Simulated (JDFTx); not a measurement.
Geometry relaxation, with input and output: MnSe (part 1 of 2)

The run: geometry relaxation of MnSe (F-43m, 2 atoms in the cell). Method and program: Kohn-Sham DFT of a periodic cell, PBE with D3(BJ), PseudoDojo-SR-PBE-0.5-standard, spin-polarised (JDFTx 1.7.0 (patched build)).

The structure derives from an entry of the Crystallography Open Database.

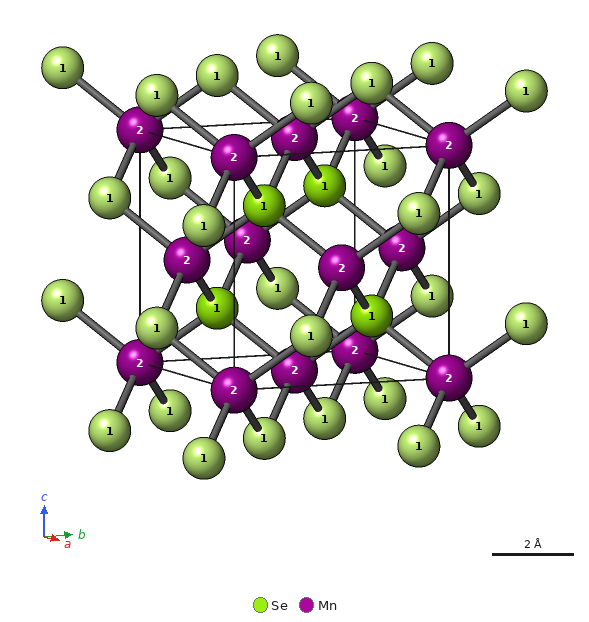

Figure 1. The input geometry (ball-and-stick view of the cell 4 times as large as that of the calculation, set on its symmetry axes, seen slightly off an axis; neighbours outside the cell are drawn fainter; atoms are numbered from 1 in the order of the input). Near neighbours in the crystal (not all of them lie inside the picture): Se has 4 Mn at 2.52 Å; Mn has 4 Se at 2.52 Å.

## The input
```
lattice \
    0.0000000000     5.4991030227     5.4991030227 \
    5.4991030227     0.0000000000     5.4991030227 \
    5.4991030227     5.4991030227     0.0000000000
coords-type Lattice
ion Se     0.7500000000     0.7500000000     0.7500000000 1
ion Mn     0.0000000000     0.0000000000     0.0000000000 1

ion-species pseudo/Se.upf
ion-species pseudo/Mn.upf
elec-cutoff 48 384
elec-ex-corr gga-PBE
van-der-waals D3BJ
kpoint-folding 5 5 5
elec-smearing Fermi 0.0018374661
elec-n-bands 25
spintype z-spin
initial-magnetic-moments Mn 4
elec-initial-magnetization 4 no
electronic-SCF nIterations 100 energyDiffThreshold 1e-09
electronic-minimize nIterations 30 energyDiffThreshold 1e-7
forces-output-coords Cartesian
lattice-minimize nIterations 40 energyDiffThreshold 1e-6

dump-name run.$VAR
dump End Ecomponents EigStats BandEigs Kpoints Forces Stress
```

Run as:
```bash
jdftx -c 1 -i MnSe.in -o MnSe.out
```

## What the program printed
```
*************** JDFTx 1.7.0 (patched build) ***************

Input parsed successfully to the following command list (including defaults):
[... the input with its defaults ...]

---------- Setting up symmetries ----------

Found 48 point-group symmetries of the bravais lattice
Found 24 space-group symmetries with basis
Applied RMS atom displacement 0 bohrs to make symmetries exact.

---------- Initializing the Grid ----------
R =
[            0       5.4991       5.4991  ]
[       5.4991            0       5.4991  ]
[       5.4991       5.4991            0  ]
unit cell volume = 332.587
G =
[  -0.571292   0.571292   0.571292  ]
[   0.571292  -0.571292   0.571292  ]
[   0.571292   0.571292  -0.571292  ]
Minimum fftbox size, Smin = [  72  72  72  ]
Chosen fftbox size, S = [  72  72  72  ]

---------- Initializing tighter grid for wavefunction operations ----------
R =
[            0       5.4991       5.4991  ]
[       5.4991            0       5.4991  ]
[       5.4991       5.4991            0  ]
unit cell volume = 332.587
G =
[  -0.571292   0.571292   0.571292  ]
[   0.571292  -0.571292   0.571292  ]
[   0.571292   0.571292  -0.571292  ]
Minimum fftbox size, Smin = [  52  52  52  ]
Chosen fftbox size, S = [  54  54  54  ]

---------- Exchange Correlation functional ----------
Initalized PBE GGA exchange.
Initalized PBE GGA correlation.

---------- Setting up pseudopotentials ----------
Width of ionic core gaussian charges (only for fluid interactions / plotting) set to 0

Reading pseudopotential file 'pseudo/Se.upf':
  'Se' pseudopotential, 'PBE' functional
  Generated using ONCVPSP code by D. R. Hamann
  16 valence electrons, 3 orbitals, 6 projectors, 1001 radial grid points, with lMax = 2
    3D    l: 2   occupation: 10.0   eigenvalue: -1.952304
    4S    l: 0   occupation:  2.0   eigenvalue: -0.635300
    4P    l: 1   occupation:  4.0   eigenvalue: -0.239292
  Core radius for overlap checks: 1.83 bohrs.

Reading pseudopotential file 'pseudo/Mn.upf':
  'Mn' pseudopotential, 'PBE' functional
  Generated using ONCVPSP code by D. R. Hamann
  15 valence electrons, 4 orbitals, 6 projectors, 1001 radial grid points, with lMax = 2
    3S    l: 0   occupation:  2.0   eigenvalue: -3.156011
    3P    l: 1   occupation:  6.0   eigenvalue: -2.006265
    3D    l: 2   occupation:  5.0   eigenvalue: -0.248833
    4S    l: 0   occupation:  2.0   eigenvalue: -0.187687
  Core radius for overlap checks: 1.55 bohrs.

Initialized 2 species with 2 total atoms.

Folded 1 k-points by 5x5x5 to 125 k-points.

---------- Setting up k-points, bands, fillings ----------
Adding inversion symmetry to k-mesh for non-inversion-symmetric unit cell.
Reduced to 10 k-points under symmetry.
Computing the number of bands and number of electrons
Calculating initial fillings.
nElectrons:  31.000000   nBands: 25   nStates: 20

----- Setting up reduced wavefunction bases (one per k-point) -----
average nbasis = 5282.472 , ideal nbasis = 5282.767

Initializing DFT-D3(BJ) calculator:
	Parameters set for gga-PBE functional
	s6:  1.000  s8:  0.787
	a1:  0.429  a2:  4.441
	Per-atom parameters loaded for:
	Se:  sqrtQ[a0]:  4.870  Rcov[a0]:  2.079  CN: [ 0.00 0.99 1.98 ]
	Mn:  sqrtQ[a0]:  5.805  Rcov[a0]:  2.022  CN: [ 0.00 1.64 9.88 ]

---------- Setting up ewald sum ----------
Optimum gaussian width for ewald sums = 2.497597 bohr.
Real space sum over 1331 unit cells with max indices [  5  5  5  ]
Reciprocal space sum over 2197 terms with max indices [  6  6  6  ]

Computing DFT-D3 correction:
# coordination-number Se 3.811
# coordination-number Mn 3.778
# diagonal-C6 Se 210.52
# diagonal-C6 Mn 239.56
EvdW_6 =   -0.014350
EvdW_8 =   -0.011050

---------- Allocating electronic variables ----------
Initializing wave functions:  linear combination of atomic orbitals
Note: number of bands (25) exceeds available atomic orbitals (19)
Se pseudo-atom occupations:   s ( 2 )  p ( 4 )  d ( 10 )
Mn (M=4) pseudo-atom majority spin occupations:   s ( 1 0.5 )  p ( 3 )  d ( 5 )
Mn (M=4) pseudo-atom minority spin occupations:   s ( 1 0 )  p ( 3 )  d ( 1.5 )
	FillingsUpdate:  mu: +0.972483458  nElectrons: 31.000000  magneticMoment: [ Abs: 0.08502  Tot: +0.07364 ]
LCAOMinimize: Iter:   0  F: -207.5605978371136189  |grad|_K:  2.353e-02  alpha:  1.000e+00
	FillingsUpdate:  mu: +0.956565261  nElectrons: 31.000000  magneticMoment: [ Abs: 0.18467  Tot: +0.18361 ]
LCAOMinimize: Iter:   1  F: -208.1947404761884002  |grad|_K:  2.199e-02  alpha:  8.805e-02  linmin: -8.059e-02  cgtest:  9.418e-01
LCAOMinimize: Encountered beta<0, resetting CG.
[... 34 lines of inner loops ...]
LCAOMinimize: Iter:  12  F: -215.2654350738310711  |grad|_K:  1.401e-06  alpha:  6.059e-01  linmin: -1.327e-05  cgtest: -1.328e-03
	FillingsUpdate:  mu: +0.344283904  nElectrons: 31.000000  magneticMoment: [ Abs: 4.96464  Tot: +4.96464 ]
LCAOMinimize: Iter:  13  F: -215.2654350793000901  |grad|_K:  3.528e-07  alpha:  4.456e-01  linmin:  6.215e-06  cgtest:  7.488e-04
LCAOMinimize: Converged (|Delta F|<1.000000e-06 for 2 iters).

--------- Lattice Minimization ---------

Computing DFT-D3 correction:
# coordination-number Se 3.811
# coordination-number Mn 3.778
# diagonal-C6 Se 210.52
# diagonal-C6 Mn 239.56
EvdW_6 =   -0.014350
EvdW_8 =   -0.011050

-------- Electronic minimization -----------
Will mix electronic density at each iteration.
	FillingsUpdate:  mu: +0.344283904  nElectrons: 31.000000  magneticMoment: [ Abs: 4.96464  Tot: +4.96464 ]
	FillingsUpdate:  mu: +0.325890321  nElectrons: 31.000000  magneticMoment: [ Abs: 4.96464  Tot: +4.96464 ]
SCF: Cycle:  0   F: -215.315473789746591   dF: -5.004e-02   |Residual|: 1.104e-01   |deigs|: 1.291e-01
	FillingsUpdate:  mu: +0.316394016  nElectrons: 31.000000  magneticMoment: [ Abs: 4.80712  Tot: +4.80616 ]
SCF: Cycle:  1   F: -215.322007823358433   dF: -6.534e-03   |Residual|: 4.445e-02   |deigs|: 2.051e-02
	FillingsUpdate:  mu: +0.315378791  nElectrons: 31.000000  magneticMoment: [ Abs: 4.84481  Tot: +4.84454 ]
SCF: Cycle:  2   F: -215.323103949417998   dF: -1.096e-03   |Residual|: 1.900e-02   |deigs|: 5.984e-03
	FillingsUpdate:  mu: +0.316384008  nElectrons: 31.000000  magneticMoment: [ Abs: 4.93217  Tot: +4.93211 ]
SCF: Cycle:  3   F: -215.323186460932419   dF: -8.251e-05   |Residual|: 6.392e-03   |deigs|: 1.556e-03
	FillingsUpdate:  mu: +0.316601085  nElectrons: 31.000000  magneticMoment: [ Abs: 4.94563  Tot: +4.94547 ]
SCF: Cycle:  4   F: -215.323189799190715   dF: -3.338e-06   |Residual|: 2.812e-03   |deigs|: 1.746e-04
	FillingsUpdate:  mu: +0.316748071  nElectrons: 31.000000  magneticMoment: [ Abs: 4.94131  Tot: +4.94121 ]
SCF: Cycle:  5   F: -215.323191018946801   dF: -1.220e-06   |Residual|: 1.016e-03   |deigs|: 1.944e-04
	FillingsUpdate:  mu: +0.316886060  nElectrons: 31.000000  magneticMoment: [ Abs: 4.94020  Tot: +4.94007 ]
SCF: Cycle:  6   F: -215.323191462884381   dF: -4.439e-07   |Residual|: 3.361e-04   |deigs|: 1.616e-04
	FillingsUpdate:  mu: +0.316919658  nElectrons: 31.000000  magneticMoment: [ Abs: 4.94065  Tot: +4.94053 ]
SCF: Cycle:  7   F: -215.323191557323838   dF: -9.444e-08   |Residual|: 1.881e-04   |deigs|: 4.025e-05
	FillingsUpdate:  mu: +0.316959209  nElectrons: 31.000000  magneticMoment: [ Abs: 4.94070  Tot: +4.94058 ]
SCF: Cycle:  8   F: -215.323191608090553   dF: -5.077e-08   |Residual|: 6.206e-05   |deigs|: 1.219e-04
	FillingsUpdate:  mu: +0.316967477  nElectrons: 31.000000  magneticMoment: [ Abs: 4.94066  Tot: +4.94054 ]
SCF: Cycle:  9   F: -215.323191619280095   dF: -1.119e-08   |Residual|: 3.154e-05   |deigs|: 8.079e-05
	FillingsUpdate:  mu: +0.316970338  nElectrons: 31.000000  magneticMoment: [ Abs: 4.94069  Tot: +4.94057 ]
SCF: Cycle: 10   F: -215.323191623843371   dF: -4.563e-09   |Residual|: 1.557e-05   |deigs|: 5.624e-05
	FillingsUpdate:  mu: +0.316972561  nElectrons: 31.000000  magneticMoment: [ Abs: 4.94069  Tot: +4.94057 ]
SCF: Cycle: 11   F: -215.323191625163219   dF: -1.320e-09   |Residual|: 4.323e-06   |deigs|: 3.127e-05
	FillingsUpdate:  mu: +0.316972262  nElectrons: 31.000000  magneticMoment: [ Abs: 4.94069  Tot: +4.94057 ]
SCF: Cycle: 12   F: -215.323191625846647   dF: -6.834e-10   |Residual|: 4.609e-06   |deigs|: 2.943e-05
	FillingsUpdate:  mu: +0.316972479  nElectrons: 31.000000  magneticMoment: [ Abs: 4.94070  Tot: +4.94057 ]
SCF: Cycle: 13   F: -215.323191625971390   dF: -1.247e-10   |Residual|: 2.300e-06   |deigs|: 1.537e-05
SCF: Converged (|Delta E|<1.000000e-09 for 2 iters).

Setting wave functions to eigenvectors of Hamiltonian

Computing DFT-D3 correction:
# coordination-number Se 3.811
# coordination-number Mn 3.778
# diagonal-C6 Se 210.52
# diagonal-C6 Mn 239.56
EvdW_6 =   -0.014350
EvdW_8 =   -0.011050
# Lattice vectors:
R =
[            0       5.4991       5.4991  ]
[       5.4991            0       5.4991  ]
[       5.4991       5.4991            0  ]
unit cell volume = 332.587

# Strain tensor in Cartesian coordinates:
[            0            0            0  ]
[            0            0            0  ]
[            0            0            0  ]

# Stress tensor in Cartesian coordinates [Eh/a0^3]:
[  -2.7184e-05            0            0  ]
[            0  -2.7184e-05            0  ]
[            0            0  -2.7184e-05  ]

# Ionic positions in lattice coordinates:
ion Se   0.750000000000000   0.750000000000000   0.750000000000000 1
ion Mn   0.000000000000000   0.000000000000000   0.000000000000000 1

# Forces in Cartesian coordinates:
force Se  -0.000000000000000  -0.000000000000000   0.000000000000000 1
force Mn   0.000000000000000  -0.000000000000000   0.000000000000000 1

# Energy components:
   Eewald =     -117.7577466984059100
       EH =       76.4166443284959058
     Eloc =     -212.7994278804045507
      Enl =      -60.4976141963848093
     EvdW =       -0.0253999889881480
      Exc =      -42.5984941613777934
 Exc_core =       14.8859331440209068
       KE =      127.0531145660358590
-------------------------------------
     Etot =     -215.3229908870085865
       TS =        0.0002007389628133
-------------------------------------
        F =     -215.3231916259713898

LatticeMinimize: Iter:   0  F: -215.323191625971390  |grad|_K:  2.260e-03

#--- Lowdin population analysis ---
# oxidation-state Se -0.877
# magnetic-moments Se +0.250
# oxidation-state Mn +1.025
# magnetic-moments Mn +4.607

Computing DFT-D3 correction:
# coordination-number Se 3.810
# coordination-number Mn 3.777
# diagonal-C6 Se 210.52
# diagonal-C6 Mn 239.56
EvdW_6 =   -0.014341
EvdW_8 =   -0.011043

-------- Electronic minimization -----------
Will mix electronic density at each iteration.
	FillingsUpdate:  mu: +0.316972479  nElectrons: 31.000000  magneticMoment: [ Abs: 4.94349  Tot: +4.94337 ]
	FillingsUpdate:  mu: +0.316694892  nElectrons: 31.000000  magneticMoment: [ Abs: 4.94070  Tot: +4.94057 ]
SCF: Cycle:  0   F: -215.323196583233937   dF: -4.668e-08   |Residual|: 2.009e-04   |deigs|: 9.311e-06
	FillingsUpdate:  mu: +0.316737099  nElectrons: 31.000000  magneticMoment: [ Abs: 4.94102  Tot: +4.94090 ]
SCF: Cycle:  1   F: -215.323196642393953   dF: -5.916e-08   |Residual|: 5.995e-05   |deigs|: 5.194e-05
	FillingsUpdate:  mu: +0.316734462  nElectrons: 31.000000  magneticMoment: [ Abs: 4.94118  Tot: +4.94106 ]
SCF: Cycle:  2   F: -215.323196644202227   dF: -1.808e-09   |Residual|: 1.982e-05   |deigs|: 9.297e-06
	FillingsUpdate:  mu: +0.316734471  nElectrons: 31.000000  magneticMoment: [ Abs: 4.94125  Tot: +4.94113 ]
SCF: Cycle:  3   F: -215.323196644485080   dF: -2.829e-10   |Residual|: 6.542e-06   |deigs|: 4.865e-06
	FillingsUpdate:  mu: +0.316735227  nElectrons: 31.000000  magneticMoment: [ Abs: 4.94126  Tot: +4.94113 ]
SCF: Cycle:  4   F: -215.323196644561136   dF: -7.606e-11   |Residual|: 3.390e-06   |deigs|: 7.826e-06
SCF: Converged (|Delta E|<1.000000e-09 for 2 iters).

Setting wave functions to eigenvectors of Hamiltonian

Computing DFT-D3 correction:
# coordination-number Se 3.810
# coordination-number Mn 3.777
# diagonal-C6 Se 210.52
# diagonal-C6 Mn 239.56
EvdW_6 =   -0.014341
EvdW_8 =   -0.011043
LatticeMinimize: 	Wolfe criterion not satisfied: alpha: 1  (E-E0)/|gdotd0|: -0.982407  gdotd/gdotd0: 0.960387 (taking cubic step)

Computing DFT-D3 correction:
# coordination-number Se 3.807
# coordination-number Mn 3.774
# diagonal-C6 Se 210.52
# diagonal-C6 Mn 239.56
EvdW_6 =   -0.014323
EvdW_8 =   -0.011029

-------- Electronic minimization -----------
Will mix electronic density at each iteration.
	FillingsUpdate:  mu: +0.316735227  nElectrons: 31.000000  magneticMoment: [ Abs: 4.94684  Tot: +4.94672 ]
	FillingsUpdate:  mu: +0.316182391  nElectrons: 31.000000  magneticMoment: [ Abs: 4.94125  Tot: +4.94113 ]
SCF: Cycle:  0   F: -215.323205862596126   dF: -1.779e-07   |Residual|: 4.035e-04   |deigs|: 6.003e-06
	FillingsUpdate:  mu: +0.316267968  nElectrons: 31.000000  magneticMoment: [ Abs: 4.94187  Tot: +4.94175 ]
SCF: Cycle:  1   F: -215.323206104861839   dF: -2.423e-07   |Residual|: 1.212e-04   |deigs|: 1.039e-04
	FillingsUpdate:  mu: +0.316262097  nElectrons: 31.000000  magneticMoment: [ Abs: 4.94218  Tot: +4.94206 ]
SCF: Cycle:  2   F: -215.323206112151695   dF: -7.290e-09   |Residual|: 3.989e-05   |deigs|: 1.519e-05
	FillingsUpdate:  mu: +0.316261576  nElectrons: 31.000000  magneticMoment: [ Abs: 4.94230  Tot: +4.94218 ]
SCF: Cycle:  3   F: -215.323206113234988   dF: -1.083e-09   |Residual|: 1.307e-05   |deigs|: 5.920e-06
	FillingsUpdate:  mu: +0.316263079  nElectrons: 31.000000  magneticMoment: [ Abs: 4.94232  Tot: +4.94219 ]
SCF: Cycle:  4   F: -215.323206113476317   dF: -2.413e-10   |Residual|: 5.919e-06   |deigs|: 7.018e-06
	FillingsUpdate:  mu: +0.316264405  nElectrons: 31.000000  magneticMoment: [ Abs: 4.94232  Tot: +4.94220 ]
SCF: Cycle:  5   F: -215.323206113545922   dF: -6.960e-11   |Residual|: 2.446e-06   |deigs|: 4.675e-06
SCF: Converged (|Delta E|<1.000000e-09 for 2 iters).

Setting wave functions to eigenvectors of Hamiltonian

Computing DFT-D3 correction:
# coordination-number Se 3.807
# coordination-number Mn 3.774
# diagonal-C6 Se 210.52
# diagonal-C6 Mn 239.56
EvdW_6 =   -0.014323
EvdW_8 =   -0.011029
# Lattice vectors:
R =
[            0      5.50221      5.50221  ]
[      5.50221            0      5.50221  ]
[      5.50221      5.50221            0  ]
unit cell volume = 333.151

# Strain tensor in Cartesian coordinates:
[    0.0005651            0            0  ]
[            0    0.0005651            0  ]
[            0            0    0.0005651  ]

# Stress tensor in Cartesian coordinates [Eh/a0^3]:
[ -2.40937e-05            0            0  ]
[            0 -2.40937e-05            0  ]
[            0            0 -2.40937e-05  ]

# Ionic positions in lattice coordinates:
ion Se   0.750000000000000   0.750000000000000   0.750000000000000 1
ion Mn   0.000000000000000  -0.000000000000000   0.000000000000000 1

# Forces in Cartesian coordinates:
force Se  -0.000000000000000   0.000000000000000  -0.000000000000000 1
force Mn   0.000000000000000  -0.000000000000000  -0.000000000000000 1
```
